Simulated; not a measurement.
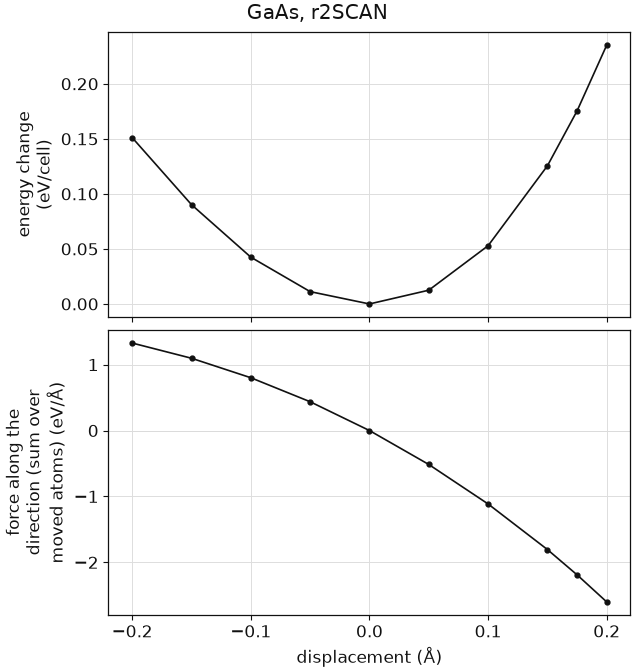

The picture above shows the energy change and force along the direction (sum over moved atoms) against displacement for GaAs, space group F-43m (No. 216).

Cell as given: a = 3.998 Å, b = 3.998 Å, c = 3.998 Å, α = 60.00°, β = 60.00°, γ = 60.00°; 2 atoms.

Calculation: all atoms of one element of a crystal moved along a line, all else fixed, by plane-wave density functional theory with PAW datasets, free energies less that of the undisturbed cell; scalar-relativistic. Level: r2SCAN, no spin polarisation.

```tsv
setting	value
wave cutoff	500 eV
k mesh	8×8×8
occupations	Gaussian
smearing width	0.05 eV
k shift	(0, 0, 0) (mesh steps)
start	as given
moved element	As
direction	(0.5774, -0.5774, -0.5774) (Cartesian unit vector)
```

Give the values behind the plot as a table.

```
displacement (Å)  energy change (eV/cell)  force along the direction (sum over moved atoms) (eV/Å)
          -0.200                   0.1511                                                     1.33
          -0.150                   0.0902                                                     1.10
          -0.100                   0.0425                                                     0.80
          -0.050                   0.0112                                                     0.44
           0.000                   0.0000                                                     0.00
           0.050                   0.0125                                                    -0.51
           0.100                   0.0529                                                    -1.11
           0.150                   0.1255                                                    -1.81
           0.175                   0.1754                                                    -2.19
           0.200                   0.2352                                                    -2.60
```

Keep in mind: reference crystal is not relaxed.

Time and hardware: 10 of the runs behind this (r2SCAN single point; inputs of 2 atoms) needed 5.2 to 21 s of wall time each (median 5.5 s), on one thread of AMD EPYC (Zen 3) or Intel Xeon 6975P-C (Granite Rapids). Launch command: `dft run input.yaml --threads 1 --pin off --max-ram 2560MiB --backend cpu --events-out ev --progress --plain --runs-dir out`. The hosts were shared, and the program was a development build.
